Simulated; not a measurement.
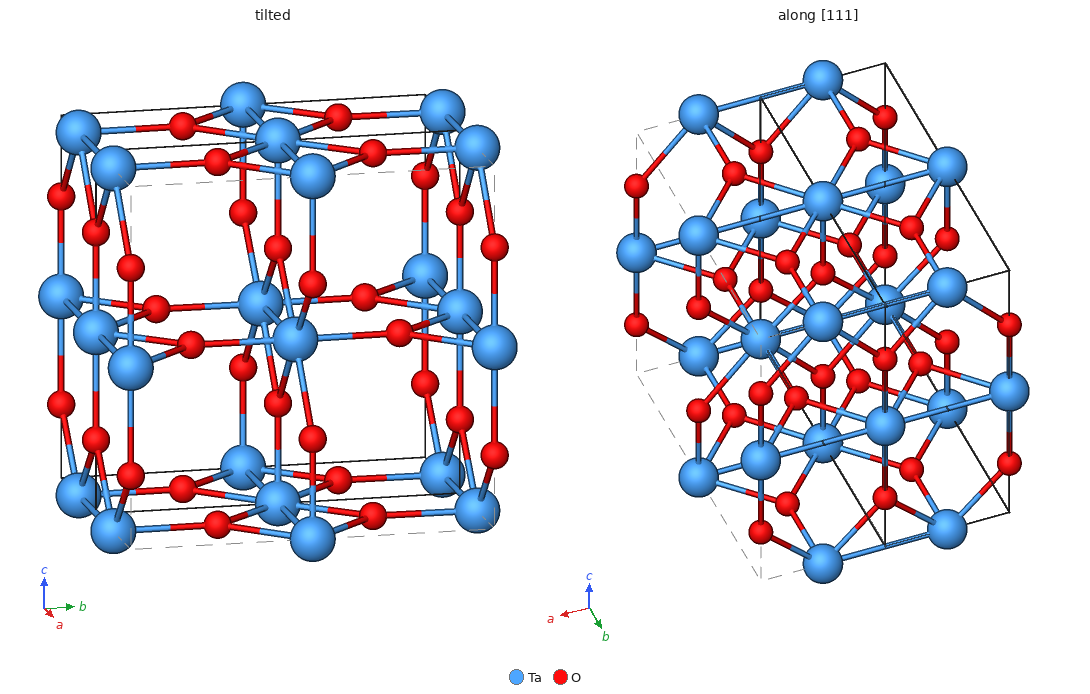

Structure drawing (ball-and-stick), viewed slightly off an axis and along [111]. The drawing covers 2×1×1 cells, and the solid lines enclose one conventional unit cell. Cell: a = 2.851 Å, b = 7.002 Å, c = 7.002 Å, α = 90.00°, β = 90.00°, γ = 90.00°.

In words:

- Composition: TaO$_{2}$.
- Space group: Amm2 (No. 38). Lattice: base-centred orthorhombic.
- With Z = 4, the cell contains 4 Ta, 8 O.
- The neighbours of Ta are six O and two Ta (about 1.9 to 2.1 Å to O, 2.9 Å to Ta). Each O atom is coordinated by three Ta at about 1.9 to 2.1 Å.
- The bonds build a three-dimensional framework.

Starting structure: a structure listed in the Materials Project. The cell was then strained or its atoms displaced on purpose. A calculation with the program used it as input.

At this level of theory the run's own cell isn't at rest (force components up to 1.4 eV/Å), so its distances can differ from those at equilibrium, the more so the softer the solid.

The PBEsol single point behind this (6 atoms in its input) took 7.3 s (wall time) on 2 threads of AMD EPYC 9R45 (Zen 5), with a peak memory of 0.73 GiB. The host was shared, and the program was a development build.
